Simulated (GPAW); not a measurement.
# Ge (P6_3/mmc) in GPAW: reference runs, part 2 of 2

GPAW 26.7.0. Earlier steps stand in the parts before.

## 4. Equation of state, PBE

Contents of run.py:

```python
from ase.eos import EquationOfState
from ase.io import Trajectory, read
from ase.units import GPa
from gpaw import GPAW, PW

atoms = read('Ge.xyz')

traj = Trajectory('eos.traj', 'w')
volumes, energies = [], []
for x in [0.94, 0.96, 0.98, 1.0, 1.02, 1.04, 1.06]:
    a = atoms.copy()
    a.set_cell(atoms.cell * x**(1 / 3), scale_atoms=True)
    calc = GPAW(mode=PW(600),
                xc='PBE',
                kpts={'size': (8, 8, 4), 'gamma': True},
                occupations={'name': 'fermi-dirac', 'width': 0.05},
                nbands=18,
                convergence={'density': 1e-05, 'energy': 1e-05},
                maxiter=150,
                txt=f'eos-{x:.2f}.txt')
    a.calc = calc
    energies.append(a.get_potential_energy(force_consistent=True))
    volumes.append(a.get_volume())
    p = -a.get_stress()[:3].mean() / GPa
    calc.write(f'eos-{x:.2f}.gpw')
    traj.write(a)
    print(f'{x:.2f} {volumes[-1]:10.4f} A^3 {energies[-1]:14.6f} eV {p:9.3f} GPa', flush=True)

v0, e0, B = EquationOfState(volumes, energies, eos='birchmurnaghan').fit()
print(f'V0 = {v0:.4f} A^3, E0 = {e0:.6f} eV, B0 = {B / GPa:.2f} GPa')
```

Contents of Ge.xyz:

```xyz
4
Lattice="3.9975858431 0.0000000000 0.0000000000 -1.9987929216 3.4620108940 0.0000000000 0.0000000000 0.0000000000 6.5993779500" Properties=species:S:1:pos:R:3 pbc="T T T"
Ge    -0.0000000002      2.3080072628      6.1842688277
Ge     1.9987929217      1.1540036312      2.8845798527
Ge    -0.0000000002      2.3080072628      3.7147980973
Ge     1.9987929217      1.1540036312      0.4151091223
```

Potentials or basis: GPAW PAW data sets (gpaw-data 1.2.1), pw.

Command:

```sh
> OMP_NUM_THREADS=1 python run.py
```

Log:

```text
__  _  _
 | _ |_)|_||  |
 |__||  | ||/\| - 26.7.0

Input parameters:
  mode=PW(ecut=600.0),
  convergence={'density': 1e-05, 'energy': 1e-05},
  kpts=MonkhorstPack(size=(8, 8, 4), gamma=True),
  maxiter=150,
  nbands=18,
  occupations=Occupations(name='fermi-dirac', width=0.05),
  xc=XC(name='PBE')

Diagonalizing LCAO Hamiltonian
Converting LCAO to pw mode

        Ge

        Ge
            Ge

            Ge

Atoms  # Å, Bohr magnetons
|   | symbol |         x |        y |        z |    initial magnetic moments |
|---|--------|-----------|----------|----------|-----------------------------|
| 0 |     Ge | -0.000000 | 2.260892 | 6.058024 | ( 0.0000,  0.0000,  0.0000) |
| 1 |     Ge |  1.957990 | 1.130446 | 2.825694 | ( 0.0000,  0.0000,  0.0000) |
| 2 |     Ge | -0.000000 | 2.260892 | 3.638965 | ( 0.0000,  0.0000,  0.0000) |
| 3 |     Ge |  1.957990 | 1.130446 | 0.406635 | ( 0.0000,  0.0000,  0.0000) |

Unit cell  # Å
| periodic |         x |        y |        z |  lengths |     angles |
|----------|-----------|----------|----------|----------|------------|
|      yes |  3.915980 | 0.000000 | 0.000000 | 3.915980 |  90.000000 |
|      yes | -1.957990 | 3.391338 | 0.000000 | 3.915980 |  90.000000 |
|      yes |  0.000000 | 0.000000 | 6.464659 | 6.464659 | 120.000000 |

Number of symmetries: 12
Symmetry operations  # r_c * U_cc + t_c -> r_c
|    | kind |            matrix            |
|----|------|------------------------------|
|  0 |  σ   |  1, 1, 0,  0,-1, 0,  0, 0, 1 |
|  1 |  S6  |  1, 1, 0, -1, 0, 0,  0, 0,-1 |
[... 91 lines left out ...]
  Pratt-step length: 0.05
  Maximum mixing coefficient: 0.75
  Old densities: 10
  SVD Regularization: 0.005
  Good broyden scale: 1.0
  Trust region scale: 1.0
  Backstep threshold: 4.0
  History deletion threshold: 6.0
  Fourier metric: weight=20.0, sigma=0.015

occupation numbers:
  Fermi-Dirac:
    width: 0.0500  # eV

poisson solver:
  ecut: 4800.0  # eV

xc functional:
  name: PBE with 2 nearest neighbor stencil

convergence criteria:
- Maximum integral of absolute [dens]ity change: 1e-05 electrons / valence electron
- Maximum [total energy] change in last 3 cyles: 1e-05 eV / valence electron
- Maximum integral of absolute [eigenst]ate change: 4e-08 eV^2 / valence electron
maximum number of iterations: 150

SCF iterations
|iter     | |      energy | eigst |  dens |
|---------|-|-------------|-------|-------|
|iter:   1| |  -17.850794 | -0.44 |       |
|iter:   2| |  -17.842066 | -2.70 | -0.90 |
|iter:   3| |  -17.758927 | -2.50 | -0.92 |
|iter:   4| |  -17.759349 | -3.44 | -1.54 |
|iter:   5| |  -17.759610 | -5.03 | -2.40 |
|iter:   6| |  -17.759626 | -6.47 | -3.15 |
|iter:   7| |  -17.759628c| -7.49c| -3.66 |
|iter:   8| |  -17.759628c| -8.05c| -4.83 |
|iter:   9| |  -17.759628c| -8.89c| -5.32c|

Converged in 9 steps
Energy contributions relative to reference atoms: (reference = -228390.551410)

Energy contributions:
  Kinetic:          66.197620
  Coulomb:         -58.134749
  Zero:              0.013401
  External:          0.000000
  Xc:              -25.835384
  Entropy:          -0.001029
  Spinorbit:         0.000000
  ----------------------------
  Free energy:     -17.760142
  Extrapolated:    -17.759628

dipole moment: (0.000243, 0.000421, 0.000803)  # |e|*Ang

Fermi level: 6.780
Eigenvalues  # (at kpt = [0.000, 0.000, 0.000])
| band index |      eig [eV] | occ [0-2] |
|------------|---------------|-----------|
|          0 |        -6.623 |     2.000 |
|          1 |        -4.449 |     2.000 |
|          2 |        -1.286 |     2.000 |
|          3 |         5.037 |     2.000 |
|          4 |         5.037 |     2.000 |
|          5 |         6.451 |     1.997 |
[... 10 lines left out ...]
|         16 |        13.999 |     0.000 |
|         17 |        13.999 |     0.000 |

No gap
No difference between direct/indirect transitions

Stress tensor  # eV/Ang^3
|         x |         y |         z |
|-----------|-----------|-----------|
| -0.053722 | -0.000000 |  0.000000 |
| -0.000000 | -0.053722 | -0.000000 |
|  0.000000 | -0.000000 | -0.052013 |

# Writing to eos-0.94.gpw (mode='')
```

eos-0.96.txt:

```text
SCF iterations
|iter     | |      energy | eigst |  dens |
|---------|-|-------------|-------|-------|
|iter:   1| |  -17.928072 | -0.45 |       |
|iter:   2| |  -17.920668 | -2.71 | -0.90 |
|iter:   3| |  -17.844828 | -2.54 | -0.93 |
|iter:   4| |  -17.845179 | -3.48 | -1.54 |
|iter:   5| |  -17.845438 | -5.05 | -2.42 |
[... 39 lines left out ...]
|         13 |        11.030 |     0.000 |
|         14 |        11.030 |     0.000 |
|        ... |               |           |
|         17 |        13.745 |     0.000 |

No gap
No difference between direct/indirect transitions

Stress tensor  # eV/Ang^3
|         x |         y |         z |
|-----------|-----------|-----------|
| -0.041308 | -0.000000 |  0.000000 |
| -0.000000 | -0.041308 | -0.000000 |
|  0.000000 | -0.000000 | -0.039388 |

# Writing to eos-0.96.gpw (mode='')
```

Run time: 2.6 min. Hardware: 1 thread of Intel Xeon Platinum 8488C (Sapphire Rapids), shared host; peak memory 0.34 GiB.

What came out:

```
Equilibrium volume                        : 23.96 Å³/atom
Bulk modulus at fixed shape and positions : 59 GPa
Pressure derivative of the bulk modulus   : 4.9
```

Energy against volume, from the lowest point:
```
volume (Å³/atom)  energy (meV/atom)
          21.463              59.32
          21.920              37.86
          22.377              21.79
          22.833              10.48
          23.290               3.34
          23.747               0.00
          24.203               0.12
```

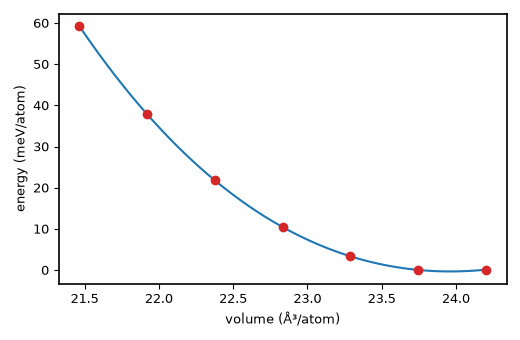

The points and the Birch-Murnaghan fit.

Caveat: the cell was scaled at fixed shape and fractional positions, which overstates the stiffness of a crystal with free parameters, most of all of layers and chains.

## 5. Overview

| task | cell | gap on the mesh (eV) | pressure (GPa) | largest force (eV/Å) |
| --- | --- | --- | --- | --- |
| single point | as given | none | 3.2 | 0.01 |
| single point | atoms moved at random, drawn with an rms of 0.05 Å | none | 3.2 | 0.67 |
| equation of state | as given | - | - | - |

Alike in all rows: level PBE; potentials or basis GPAW PAW data sets (gpaw-data 1.2.1), pw; no spin polarisation; k mesh 8 × 8 × 4; cutoff (eV) 600; smearing fermi-dirac 0.05 eV.

Caveats: the cell was scaled at fixed shape and fractional positions, which overstates the stiffness of a crystal with free parameters, most of all of layers and chains (some runs).

Absolute energies hang on the potentials; compare differences alone.
